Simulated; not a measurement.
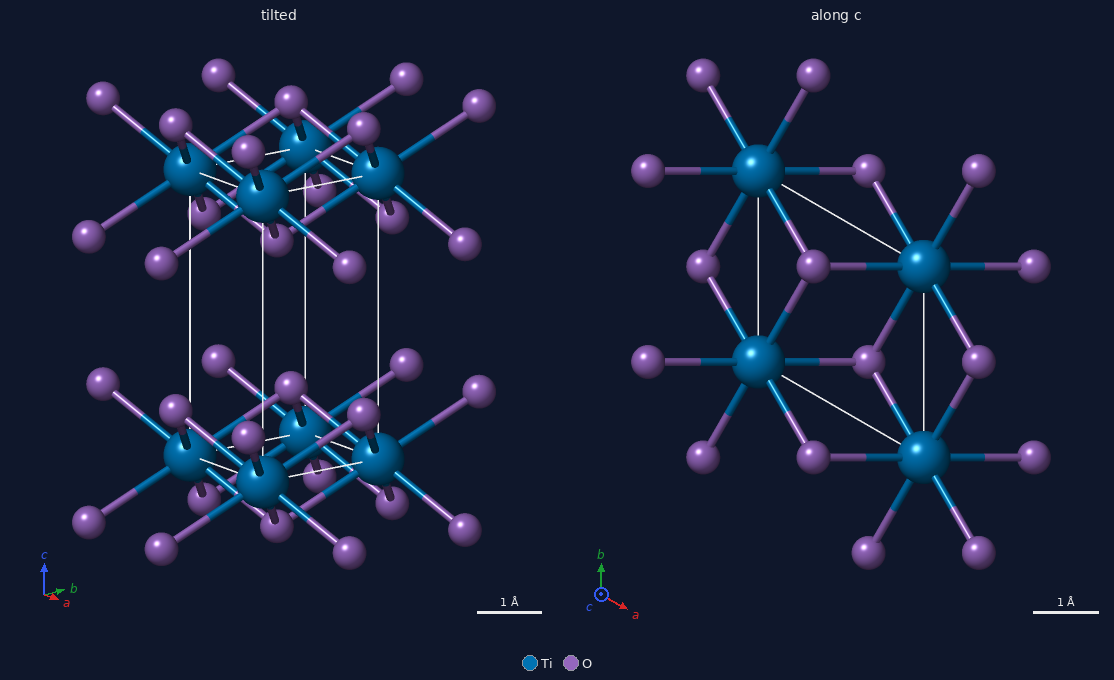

The image is a ball-and-stick drawing of a crystal, viewed slightly off an axis and along the c axis. The conventional unit cell is drawn as a box. Some atoms of the next cells are drawn as well.

What structure is drawn here?

It has the composition TiO2. Its lattice is primitive hexagonal, its space group P-3m1 (No. 164). Prototype: cadmium iodide (CdI₂, 1T) type. It has 3 atoms to the cell (1 Ti, 2 O). The neighbours of Ti are six O in a distorted octahedral arrangement at about 2.0 Å. Around each O lie three Ti in a trigonal pyramidal arrangement at about 2.0 Å. Some metal-metal contacts may not be counted. The contacts within bonding distance build TiO2 layers parallel to (001).

Starting structure: a structure as deposited in the Crystallography Open Database, with elements exchanged, so it need not be a known form of the compound. Earlier steps of the study may have refined or changed the cell and positions. The program was used for an electronic-structure calculation on it.

Run time: the run behind this (3 atoms in its input, 2 SCF iterations) took 6.8 s of wall time on one thread (processor not recorded). The program was a development build.
